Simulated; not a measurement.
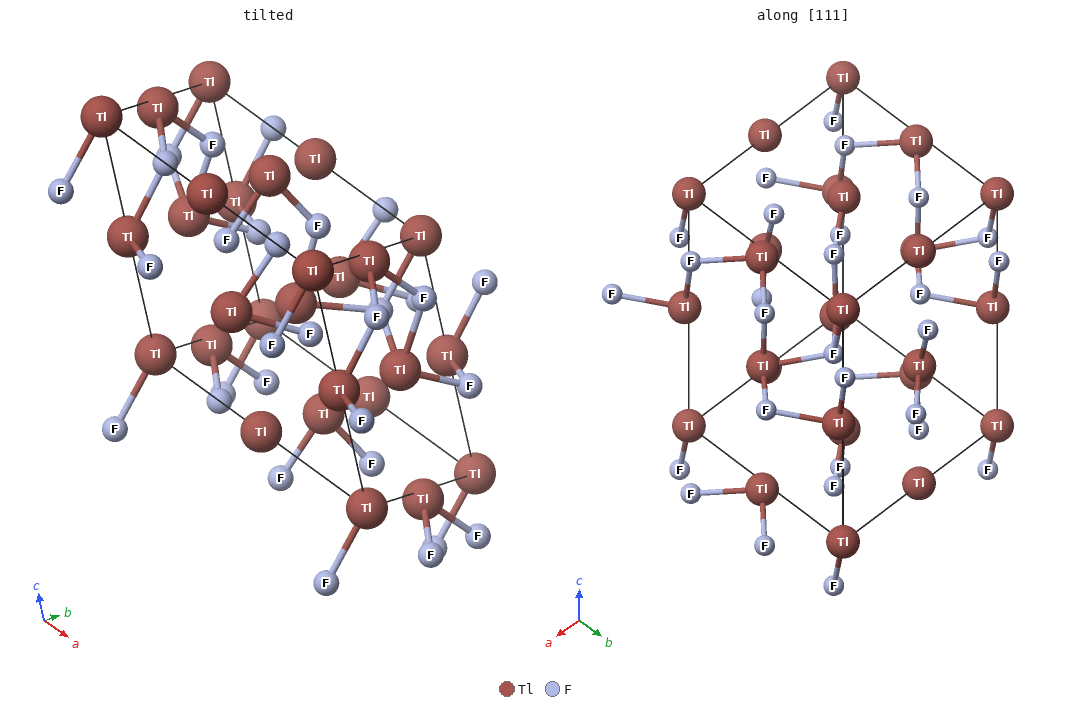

The figure gives a ball-and-stick picture of the atoms, viewed slightly off an axis and along [111]. The unit cell is drawn as a box. Some neighbours outside the box are added. Cell: a = 7.714 Å, b = 7.714 Å, c = 8.290 Å, α = 117.73°, β = 117.73°, γ = 90.00°.

Describe the crystal.

The stoichiometry is TlF. There is no symmetry operation other than the lattice translations (P1). The cell comprises 8 formula units: 8 Tl, 8 F.

Its origin is a structure as deposited in the Crystallography Open Database. The cell is a frame of a molecular-dynamics run on it. A calculation with the program used it as input.

At this level of theory the cell isn't at rest (force components up to 1.7 eV/Å), so its distances can differ from those at equilibrium, the more so the softer the solid.
